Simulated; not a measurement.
# Run report: Cu47O24 (charge −1), geometry relaxation (part 1 of 4)

System: Cu47O24 (defect cell, 71 atoms in the cell, total charge −1).
Method: DFT PBE, scalar-relativistic, plane waves, PAW, spin-polarised.

The structure derives from a Materials Project entry. It belongs to a series of runs on one base structure; here: Cu vacancy (site c), charge -1, atoms relaxed at the host's cell.

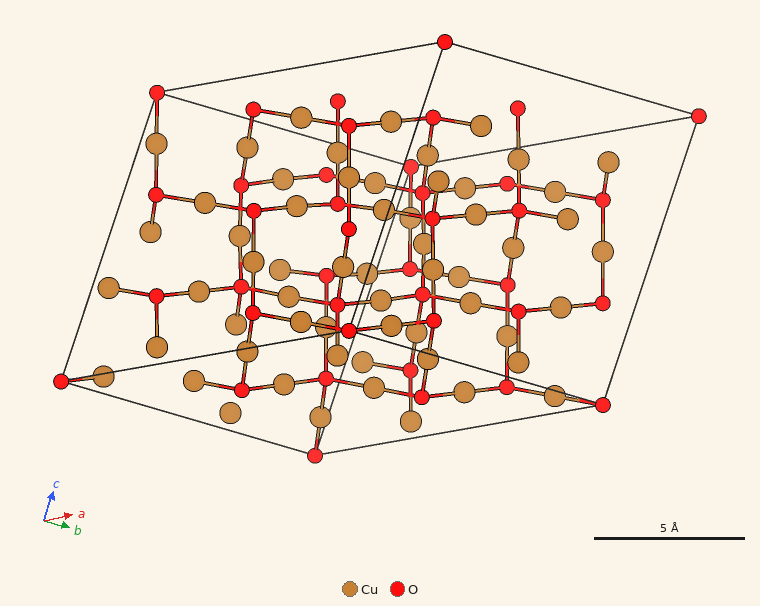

The input geometry (ball-and-stick view of the cell of the calculation, seen at an oblique angle).

**Input file**
```yaml
crystal:
  lattice:
    - [4.2982237376, -4.2982237376, -8.5964474752]
    - [-4.2982237376, -8.5964474752, -4.2982237376]
    - [-4.2982237376, 4.2982237376, -8.5964474752]
  atoms:
    - { symbol: Cu, position: [0.0635551761, 0.4991310448, 0.3134388691] }
    - { symbol: Cu, position: [0.9777662456, 0.1652300443, 0.5624769312] }
    - { symbol: Cu, position: [0.8124870863, 0.5000805949, 0.062558296] }
    - { symbol: Cu, position: [0.5613723722, 0.5010335958, 0.8117263911] }
    - { symbol: Cu, position: [0.725661311, 0.170532845, 0.3120582661] }
    - { symbol: Cu, position: [0.4796189708, 0.1669410111, 0.061240556] }
    - { symbol: Cu, position: [0.2284917489, 0.168175824, 0.8118963458] }
    - { symbol: Cu, position: [0.6471642424, 0.8348966633, 0.5626452548] }
    - { symbol: Cu, position: [0.3964207963, 0.831986813, 0.3132595901] }
    - { symbol: Cu, position: [0.1453238444, 0.8332238859, 0.0638625145] }
    - { symbol: Cu, position: [0.8992365323, 0.8296661191, 0.8131105968] }
    - { symbol: Cu, position: [0.6402802498, 0.3322211005, 0.5657080342] }
    - { symbol: Cu, position: [0.3958828103, 0.3315767646, 0.3080238364] }
    - { symbol: Cu, position: [0.3124769544, 3.13888e-05, 0.5625394996] }
    - { symbol: Cu, position: [0.1473260333, 0.3336641206, 0.0606620661] }
    - { symbol: Cu, position: [0.8944647911, 0.3334639964, 0.812204751] }
    - { symbol: Cu, position: [0.0609455753, 0.0006959323, 0.3120846951] }
    - { symbol: Cu, position: [0.8124637765, 0.0001072044, 0.0625500699] }
    - { symbol: Cu, position: [0.563975098, -0.0005319646, 0.8130768654] }
    - { symbol: Cu, position: [0.984705897, 0.6679009151, 0.5594500364] }
    - { symbol: Cu, position: [0.7304903421, 0.6667224816, 0.3129472167] }
    - { symbol: Cu, position: [0.4776242278, 0.6664926181, 0.0644749783] }
    - { symbol: Cu, position: [0.2290165783, 0.6686251381, 0.8171363087] }
    - { symbol: Cu, position: [0.3990999482, 0.3325778297, 0.8063527182] }
    - { symbol: Cu, position: [0.1425452206, 0.3298162756, 0.5621929855] }
    - { symbol: Cu, position: [0.0635022099, -0.0022519446, 0.8102141611] }
    - { symbol: Cu, position: [0.893257947, 0.3335577531, 0.3148533261] }
    - { symbol: Cu, position: [0.6445241179, 0.3348248225, 0.0612831454] }
    - { symbol: Cu, position: [0.8124600642, 9.07117e-05, 0.5625841408] }
    - { symbol: Cu, position: [0.5614175534, 0.0023957604, 0.3148823236] }
    - { symbol: Cu, position: [0.312460479, 7.1076e-05, 0.0625583024] }
    - { symbol: Cu, position: [0.7316880037, 0.6666188869, 0.8102832668] }
    - { symbol: Cu, position: [0.4823697752, 0.670371969, 0.5629392089] }
    - { symbol: Cu, position: [0.2259025446, 0.6675213524, 0.3187873918] }
    - { symbol: Cu, position: [0.9804179818, 0.6653589447, 0.0638829792] }
    - { symbol: Cu, position: [0.4792234099, 0.1712566176, 0.5657929017] }
    - { symbol: Cu, position: [0.229501247, 0.1648478564, 0.3120217639] }
    - { symbol: Cu, position: [0.1457491129, 0.8288000709, 0.5593484454] }
    - { symbol: Cu, position: [0.9795420411, 0.1669737531, 0.0625961348] }
    - { symbol: Cu, position: [0.7297943107, 0.1648193371, 0.8125125542] }
    - { symbol: Cu, position: [0.8951129128, 0.8353861863, 0.3126509598] }
    - { symbol: Cu, position: [0.6454088069, 0.8331952814, 0.0625035825] }
    - { symbol: Cu, position: [0.3954062283, 0.8353045399, 0.8130989805] }
    - { symbol: Cu, position: [0.8124950788, 0.5000725942, 0.5625836417] }
    - { symbol: Cu, position: [0.5656432594, 0.5015542855, 0.3084928883] }
    - { symbol: Cu, position: [0.3124698059, 0.5000922015, 0.0625720228] }
    - { symbol: Cu, position: [0.0593038504, 0.4986017292, 0.8166929647] }
    - { symbol: O, position: [0.4558507784, 0.3384053293, 0.6207417146], spin: 1.0 }
    - { symbol: O, position: [0.2090773087, 0.3308200602, 0.3750742125] }
    - { symbol: O, position: [0.1259126367, -0.0034607351, 0.6220662567] }
    - { symbol: O, position: [0.958999573, 0.3334910542, 0.1264511727] }
    - { symbol: O, position: [0.7072394057, 0.3333182923, 0.873912336] }
    - { symbol: O, position: [0.8716291886, 0.0039368553, 0.3744063267] }
    - { symbol: O, position: [0.6243109029, -5.10011e-05, 0.1264394564] }
    - { symbol: O, position: [0.3747958158, 0.0019351274, 0.8751040552] }
    - { symbol: O, position: [0.7960328401, 0.666859987, 0.6221586721] }
    - { symbol: O, position: [0.543490952, 0.666134666, 0.3758514993] }
    - { symbol: O, position: [0.289384269, 0.6666297683, 0.1295100779] }
    - { symbol: O, position: [0.0445995358, 0.6631818477, 0.8765186561] }
    - { symbol: O, position: [0.5802977119, 0.3370162035, 0.2486459057] }
    - { symbol: O, position: [0.3355516059, 0.3335611045, -0.0043703637] }
    - { symbol: O, position: [0.25013322, 0.9982075283, 0.250010623] }
    - { symbol: O, position: [0.0814718455, 0.3340422394, 0.7492763157] }
    - { symbol: O, position: [0.8289243949, 0.333315441, 0.5029849596] }
    - { symbol: O, position: [0.0006364099, 0.0002254286, -0.0013419072] }
    - { symbol: O, position: [0.7532850872, -0.0037465268, 0.750761379] }
    - { symbol: O, position: [0.4990172696, 0.0035580726, 0.5030274167] }
    - { symbol: O, position: [0.9177172883, 0.666867814, 0.2512508422] }
    - { symbol: O, position: [0.6659517704, 0.6666608504, -0.0013117629] }
    - { symbol: O, position: [0.4158552248, 0.6693136735, 0.7500542854] }
    - { symbol: O, position: [0.168547631, 0.6632989458, 0.5058787374], spin: 1.0 }
  host:
    lattice:
      - [4.2982237376, 0.0, 0.0]
      - [0.0, 4.2982237376, 0.0]
      - [0.0, 0.0, 4.2982237376]
    atoms:
      - { symbol: Cu, position: [0.25, 0.25, 0.75] }
      - { symbol: Cu, position: [0.75, 0.25, 0.25] }
      - { symbol: Cu, position: [0.25, 0.75, 0.25] }
      - { symbol: Cu, position: [0.75, 0.75, 0.75] }
      - { symbol: O, position: [0.5, 0.5, 0.5] }
      - { symbol: O, position: [0.0, 0.0, 0.0] }
total_charge: -1
basis:
  ecutwfc: 420
  xc_grid: 2
kpoints:
  mp_grid: { grid: [2, 2, 2], shift: [0.0, 0.0, 0.0] }
hamiltonian:
  xc: pbe
scf:
  occupations: { method: gaussian, width: 0.02 }
output:
  forces: true
  stress: false
  eigenvalues: true
  populations: true
  charged_corrections:
    defect_position: [0.3125, 0.5, 0.5625]
    epsilon: [[9.7515, 0.0, 0.0], [0.0, 9.7515, 0.0], [0.0, 0.0, 9.7515]]
  write_density: true
  write_potential: true
  elf: true
  volumetric_format: npy
magnetization:
  spin_polarized: true
relax:
  adjacent_minimum: "off"
  f_tol: 0.025
  max_steps: 45
```

Launch command:
```bash
dft run input.yaml --threads 8 --pin off --max-ram 20480MiB --backend cpu --events-out ev --progress --plain --runs-dir out
```

**The program's output**
```
Engine: dft, x86_64-unknown-linux-gnu
Pseudopotentials: kind: paw
Pseudopotential: Cu, paw, valence charge 19, recommended cutoff 420 eV (normal), Cu.paw
Pseudopotential: O, paw, valence charge 6, recommended cutoff 420 eV (normal), O.paw
Functional definition: PBE
  parameter kappa = 0.804
  parameter beta = 0.06672455060314922
  exchange = pbe_x(kappa = kappa, mu = beta*pi^2/3)
  correlation = pbe_c(beta = beta)
Crystal: 71 atoms, lattice volume = 952.902 Å³
Basis set: ecut = 420 eV, 18655 PW (Γ), exchange–correlation on 144×144×144 points (8 copies of the dense FFT grid, shifted against one another)
Bands: 624, of which v1, the nominal top of the filled ones, is band 519 counted from 1 (518 counted from 0)
Symmetry: 1 space group operations
Space group: P1 (ITA 1), of the structure as read, at distance tolerance 9.8e-5 Å
Magnetic group: BNS 1.1 (UNI 1), of the structure as read, at distance tolerance 9.8e-5 Å
k-points: 8
Non-local potential: Cu, projectors of the file, l = 0: 3, l = 1: 2, l = 2: 3, l = 3: 1
Non-local potential: O, projectors of the file, l = 0: 2, l = 1: 2, l = 2: 1
PAW form: soft (Blöchl's): semilocal exchange-correlation on the pseudo side does not see the compensation charge
PAW one-centre angular grid: Cu, 590 points (default); XC on 64 Gauss nodes
PAW one-centre angular grid: O, 110 points (default); XC on 64 Gauss nodes
Initial density: superposition of atomic densities (chi_scale 0.1, normalization cell, long waves kept (reshape's long-wave potential 0.24 eV rms))
Starting moments: Σ|m| = 2 μB on 2 of 71 sites
Initial wavefunctions: pseudopotential atomic-orbital guess
Functional: x = pbe(κ = 0.804, μ = 0.2195149727645171), c = pbe(β = 0.06672455060314922)
SCF iter   1: F=—  HF=-324962.689652 eV  |F-HF|=—  |Δ(HF+E_count)|=         —  Δρ=4.26e-2 (↑4.26e-2 ↓3.86e-2)  dr2=3.25e1  dr2_m=9.72e-1  M=0.000 μB ∫|m|=0.838 μB  β_m=0.30  ethr=3.10e-3  ⟨swp⟩=5.2  Hψ=32405  notcnv=0  defer=607
preconditioner: auto → Resta (q_TF=auto, 2.767 Å⁻¹)  ε∞=11.6  [insulator: Δε(μ)=0.448 eV  Ē_g=9.515 eV  σ=0.020 eV  W_gap=1.00  n_scr=332 (ndim 8)  ℏωp=31.0 eV  f_vac=0.022  D(μ)=0.00/eV (n_scr^D=0)  ε∞_Penn≈11.6]
spin=Collinear: Resta preconditioning applied to the charge; magnetization (m = ρ↑ − ρ↓) channel mixes plain (no charge-response kernel on spin).
SCF iter   2: F=—  HF=-324959.929984 eV  |F-HF|=—  |Δ(HF+E_count)|=    2.76e0  Δρ=2.23e-2 (↑2.23e-2 ↓2.04e-2)  dr2=7.53e0  dr2_m=6.05e-1  M=0.000 μB ∫|m|=0.631 μB  β_m=0.30  ethr=3.10e-3  ⟨swp⟩=2.0  Hψ=11583  notcnv=0  defer=1585
SCF iter   3: F=—  HF=-324960.141224 eV  |F-HF|=—  |Δ(HF+E_count)|=   2.11e-1  Δρ=1.30e-2 (↑1.24e-2 ↓1.30e-2)  dr2=2.53e0  dr2_m=3.72e-1  M=0.000 μB ∫|m|=0.487 μB  β_m=0.30  ethr=7.26e-4  ⟨swp⟩=2.4  Hψ=13745  notcnv=0  defer=1585
SCF iter   4: F=—  HF=-324960.208077 eV  |F-HF|=—  |Δ(HF+E_count)|=   6.69e-2  Δρ=8.64e-3 (↑7.87e-3 ↓8.64e-3)  dr2=1.04e0  dr2_m=2.21e-1  M=0.000 μB ∫|m|=0.397 μB  β_m=0.30  ethr=2.43e-4  ⟨swp⟩=2.0  Hψ=11576  notcnv=0  defer=1592
SCF iter   5: F=—  HF=-324959.958458 eV  |F-HF|=—  |Δ(HF+E_count)|=   2.50e-1  Δρ=5.02e-3 (↑5.02e-3 ↓4.62e-3)  dr2=1.20e-1  dr2_m=1.33e-1  M=0.000 μB ∫|m|=0.325 μB  β_m=0.30  ethr=9.99e-5  ⟨swp⟩=2.4  Hψ=13783  notcnv=0  defer=1592
SCF iter   6: F=—  HF=-324960.044258 eV  |F-HF|=—  |Δ(HF+E_count)|=   8.58e-2  Δρ=3.48e-3 (↑3.48e-3 ↓3.34e-3)  dr2=4.34e-2  dr2_m=8.06e-2  M=0.000 μB ∫|m|=0.266 μB  β_m=0.30  ethr=1.16e-5  ⟨swp⟩=2.2  Hψ=13081  notcnv=0  defer=1592
SCF iter   7: F=—  HF=-324960.119147 eV  |F-HF|=—  |Δ(HF+E_count)|=   7.49e-2  Δρ=2.69e-3 (↑2.69e-3 ↓2.67e-3)  dr2=3.43e-2  dr2_m=4.91e-2  M=0.000 μB ∫|m|=0.218 μB  β_m=0.30  ethr=4.18e-6  ⟨swp⟩=2.2  Hψ=13429  notcnv=0  defer=1592
Mixer restart at iter 7: flushing history
spin-set hold released at iteration 7 (site moments contracting): the magnetisation degrees of freedom join the quasi-Newton model from the next iteration; the mixer history was flushed
SCF iter   8: F=—  HF=-324960.129801 eV  |F-HF|=—  |Δ(HF+E_count)|=   1.07e-2  Δρ=2.00e-3 (↑1.99e-3 ↓2.00e-3)  dr2=1.40e-2  dr2_m=3.01e-2  M=0.000 μB ∫|m|=0.179 μB  β_m=0.65  ethr=3.30e-6  ⟨swp⟩=2.0  Hψ=13883  notcnv=0  defer=1592
SCF iter   9: F=—  HF=-324960.159945 eV  |F-HF|=—  |Δ(HF+E_count)|=   3.01e-2  Δρ=1.94e-3 (↑1.94e-3 ↓1.94e-3)  dr2=8.66e-2  dr2_m=2.22e-3  M=0.000 μB ∫|m|=0.065 μB  β_m=0.48  ethr=1.35e-6  ⟨swp⟩=2.1  Hψ=18261  notcnv=0  defer=1592
SCF iter  10: F=—  HF=-324960.144491 eV  |F-HF|=—  |Δ(HF+E_count)|=   1.55e-2  Δρ=3.21e-4 (↑3.21e-4 ↓2.80e-4)  dr2=2.24e-3  dr2_m=2.77e-4  M=0.000 μB ∫|m|=0.035 μB  β_m=0.53  ethr=1.35e-6  ⟨swp⟩=2.3  Hψ=17765  notcnv=0  defer=1592
SCF iter  11: F=—  HF=-324960.145990 eV  |F-HF|=—  |Δ(HF+E_count)|=   1.50e-3  Δρ=3.17e-4 (↑2.93e-4 ↓3.17e-4)  dr2=2.29e-3  dr2_m=1.03e-4  M=0.000 μB ∫|m|=0.023 μB  β_m=0.59  ethr=2.16e-7  ⟨swp⟩=2.2  Hψ=17631  notcnv=0  defer=1592
SCF iter  12: F=—  HF=-324960.146196 eV  |F-HF|=—  |Δ(HF+E_count)|=   2.06e-4  Δρ=1.65e-4 (↑1.65e-4 ↓1.52e-4)  dr2=7.29e-4  dr2_m=2.45e-5  M=0.000 μB ∫|m|=0.010 μB  β_m=0.59  ethr=2.16e-7  ⟨swp⟩=2.0  Hψ=13336  notcnv=0  defer=1592
SCF iter  13: F=—  HF=-324960.146207 eV  |F-HF|=—  |Δ(HF+E_count)|=   1.10e-5  Δρ=1.46e-4 (↑1.41e-4 ↓1.46e-4)  dr2=5.31e-4  dr2_m=3.08e-6  M=0.000 μB ∫|m|=0.002 μB  β_m=0.47  ethr=7.02e-8  ⟨swp⟩=2.0  Hψ=16552  notcnv=0  defer=1592
SCF iter  14: F=—  HF=-324960.146159 eV  |F-HF|=—  |Δ(HF+E_count)|=   4.85e-5  Δρ=5.13e-5 (↑4.97e-5 ↓5.13e-5)  dr2=9.58e-5  dr2_m=4.61e-7  M=0.000 μB ∫|m|=0.001 μB  β_m=0.67  ethr=5.12e-8  ⟨swp⟩=2.0  Hψ=12186  notcnv=0  defer=1592
SCF iter  15: F=—  HF=-324960.146191 eV  |F-HF|=—  |Δ(HF+E_count)|=   3.27e-5  Δρ=5.57e-5 (↑5.31e-5 ↓5.57e-5)  dr2=9.76e-5  dr2_m=5.91e-7  M=0.000 μB ∫|m|=0.001 μB  β_m=0.60  ethr=9.23e-9  ⟨swp⟩=2.0  Hψ=13303  notcnv=0  defer=1592
SCF iter  16: F=—  HF=-324960.146190 eV  |F-HF|=—  |Δ(HF+E_count)|=   1.65e-6  Δρ=2.93e-5 (↑2.89e-5 ↓2.93e-5)  dr2=3.56e-5  dr2_m=7.11e-7  M=0.000 μB ∫|m|=0.001 μB  β_m=0.57  ethr=9.23e-9  ⟨swp⟩=2.0  Hψ=13013  notcnv=0  defer=1592
SCF iter  17: F=—  HF=-324960.146190 eV  |F-HF|=—  |Δ(HF+E_count)|=   3.87e-7  Δρ=1.66e-5 (↑1.66e-5 ↓1.44e-5)  dr2=8.22e-6  dr2_m=6.49e-7  M=0.000 μB ∫|m|=0.001 μB  β_m=0.66  ethr=1.51e-9  ⟨swp⟩=14.4  Hψ=95389  notcnv=0
SCF iter  18: F=—  HF=-324960.146193 eV  |F-HF|=—  |Δ(HF+E_count)|=   3.09e-6  Δρ=2.00e-5 (↑1.93e-5 ↓2.00e-5)  dr2=9.19e-6  dr2_m=3.86e-7  M=0.000 μB ∫|m|=0.001 μB  β_m=0.54  ethr=7.91e-10  ⟨swp⟩=9.0  Hψ=82609  notcnv=0
SCF iter  19: F=-324960.146190 eV  HF=-324960.146192 eV  |F-HF|=2.09e-6  |Δ(HF+E_count)|=   6.58e-7  Δρ=1.02e-5 (↑1.02e-5 ↓9.07e-6)  dr2=2.30e-6  dr2_m=1.28e-7  M=0.000 μB ∫|m|=0.001 μB  ethr=7.91e-10  ⟨swp⟩=9.0  Hψ=81512  notcnv=0
WARN: the starting moments were not kept: the SCF closed with an absolute magnetisation of 8.0e-4 μB, where they sum to 2 μB in size (2 sites). That is at most 0.1 of that sum. Measured as dr2_m measures the in/out step, that magnetisation stands 5.3e-8 eV from none, at or under the dr2_threshold of 1.6e-5 eV: it is no larger than a step whose dr2_m would equal this threshold. The system may hold no moment; this SCF shows only that its start led to no more than that. To try another start: raise the starting moments (crystal.atoms[].spin, magnetization.per_species, magnetization.initial_magnetization, or on a non-collinear deck that types none of these the spinor_matrix: blocks that start its atoms; where the total moment is fixed, keep their sum and leave initial_magnetization as it is; typed ones take the place of any that the run laid by itself, positive ones on a crystal's lanthanoids without a Hubbard term where scf.initial_density.shell_occupations: [] is typed) or, if the notice of its spin-set hold's release reads "site moments contracting" or "site moments show no strong build", lengthen the hold (scf.mixing.spin_hold: { on: { confirm: 4 } }). Each may lead to a state that holds a moment. A second SCF, from the converged charge density, with the starting moments and any scf.initial_density.shell_occupations laid on it anew, would have followed, and was not run: the deck does not ask for one (magnetization.retry_lost_moments is false, the default). To let it run, set magnetization.retry_lost_moments: true and run the deck again, where that key's refused combinations let it; where memory then withholds it, that run's warning says so.
SCF 1 converged in 19 iterations: F = -324960.146190 eV  dr2 = 2.30e-6
  greatest PAW one-centre occupation: 1.000 electrons in one spin orbital (limit 2), on the Cu atom at site 28 (counted from 0), in its partial waves of l = 0
relax step   1: F+E_penalty+E_count = -324960.14619038 eV  Δ(F+E_penalty+E_count) = +0.000e0 eV  max|allowed force component| = 7.302e-1 eV/Å  Δτ_max = 0.0000 Å  (19 SCF iters, dr2 threshold 1.56e-5 eV, accepted)
Initial density: handed on by an earlier stage of this run
Starting moments: Σ|m| = 2 μB on 2 of 71 sites; this step starts from the density that it was given
Initial wavefunctions: those handed on with the density
iter 1 solved again at ethr=3.82e-7 eV; its pass at ethr=3.10e-3 eV (dr2=3.97e-3 eV) is discarded
SCF iter   1: F=—  HF=-324960.160761 eV  |F-HF|=—  |Δ(HF+E_count)|=         —  Δρ=7.10e-4 (↑7.10e-4 ↓4.92e-4)  dr2=4.06e-3  dr2_m=1.65e-3  M=0.000 μB ∫|m|=0.010 μB  β_m=0.30  ethr=3.82e-7  ⟨swp⟩=2.1  Hψ=32627  notcnv=0  defer=1592
preconditioner: auto → Resta (q_TF=auto, 2.767 Å⁻¹)  ε∞=11.1  [insulator: Δε(μ)=0.499 eV  Ē_g=9.736 eV  σ=0.020 eV  W_gap=1.00  n_scr=332 (ndim 8)  ℏωp=31.0 eV  f_vac=0.038  D(μ)=0.00/eV (n_scr^D=0)  ε∞_Penn≈11.1]
spin=Collinear: Resta preconditioning applied to the charge; magnetization (m = ρ↑ − ρ↓) channel mixes plain (no charge-response kernel on spin).
SCF iter   2: F=—  HF=-324960.160834 eV  |F-HF|=—  |Δ(HF+E_count)|=   7.28e-5  Δρ=4.63e-4 (↑4.63e-4 ↓2.91e-4)  dr2=6.49e-4  dr2_m=9.05e-4  M=0.000 μB ∫|m|=0.008 μB  β_m=0.39  ethr=3.82e-7  ⟨swp⟩=2.0  Hψ=15304  notcnv=0  defer=1592
SCF iter   3: F=—  HF=-324960.161206 eV  |F-HF|=—  |Δ(HF+E_count)|=   3.73e-4  Δρ=2.99e-4 (↑2.99e-4 ↓2.19e-4)  dr2=7.24e-4  dr2_m=3.35e-4  M=0.000 μB ∫|m|=0.005 μB  β_m=0.46  ethr=6.25e-8  ⟨swp⟩=2.0  Hψ=16056  notcnv=0  defer=1592
SCF iter   4: F=—  HF=-324960.161355 eV  |F-HF|=—  |Δ(HF+E_count)|=   1.48e-4  Δρ=9.02e-5 (↑9.02e-5 ↓8.45e-5)  dr2=1.06e-4  dr2_m=2.89e-5  M=0.000 μB ∫|m|=0.002 μB  β_m=0.45  ethr=6.25e-8  ⟨swp⟩=2.0  Hψ=16040  notcnv=0  defer=1592
SCF iter   5: F=—  HF=-324960.161369 eV  |F-HF|=—  |Δ(HF+E_count)|=   1.37e-5  Δρ=4.31e-5 (↑4.09e-5 ↓4.31e-5)  dr2=4.11e-5  dr2_m=1.30e-6  M=0.000 μB ∫|m|=0.001 μB  β_m=0.40  ethr=1.02e-8  ⟨swp⟩=2.0  Hψ=16168  notcnv=0  defer=1592
iter 6 did not close the SCF: its close was put off for a magnetic moment that had not settled (scf_convergence_deferred on its scf_iter line)
SCF iter   6: F=-324960.161360 eV  HF=-324960.161365 eV  |F-HF|=4.23e-6  |Δ(HF+E_count)|=   3.94e-6  Δρ=2.18e-5 (↑1.75e-5 ↓2.18e-5)  dr2=9.51e-6  dr2_m=4.78e-7  M=0.000 μB ∫|m|=0.000 μB  β_m=0.64  ethr=3.21e-9  ⟨swp⟩=13.3  Hψ=94027  notcnv=0
SCF iter   7: F=-324960.161352 eV  HF=-324960.161366 eV  |F-HF|=1.39e-5  |Δ(HF+E_count)|=   1.82e-6  Δρ=2.08e-5 (↑2.07e-5 ↓2.08e-5)  dr2=1.17e-5  dr2_m=8.77e-9  M=0.000 μB ∫|m|=0.000 μB  ethr=9.16e-10  ⟨swp⟩=7.0  Hψ=71623  notcnv=0
the starting moments were not kept: the SCF closed with an absolute magnetisation of 1.3e-4 μB, where they sum to 2 μB in size (2 sites). That is at most 0.1 of that sum. Measured as dr2_m measures the in/out step, that magnetisation stands 1.4e-9 eV from none, at or under the dr2_threshold of 3.3e-5 eV: it is no larger than a step whose dr2_m would equal this threshold.
SCF 2 converged in 7 iterations: F = -324960.161352 eV  dr2 = 1.17e-5
relax step   2: F+E_penalty+E_count = -324960.16135247 eV  Δ(F+E_penalty+E_count) = -1.516e-2 eV  max|allowed force component| = 4.951e-1 eV/Å  Δτ_max = 0.0187 Å  (7 SCF iters, dr2 threshold 3.33e-5 eV, accepted)
```

The PBE relaxation behind this (71 atoms in its input) took 8.5 min of wall time on 8 threads of Intel Xeon 6975P-C (Granite Rapids), with a peak memory of 14 GiB. The machine was shared with other jobs. The program was a development build.
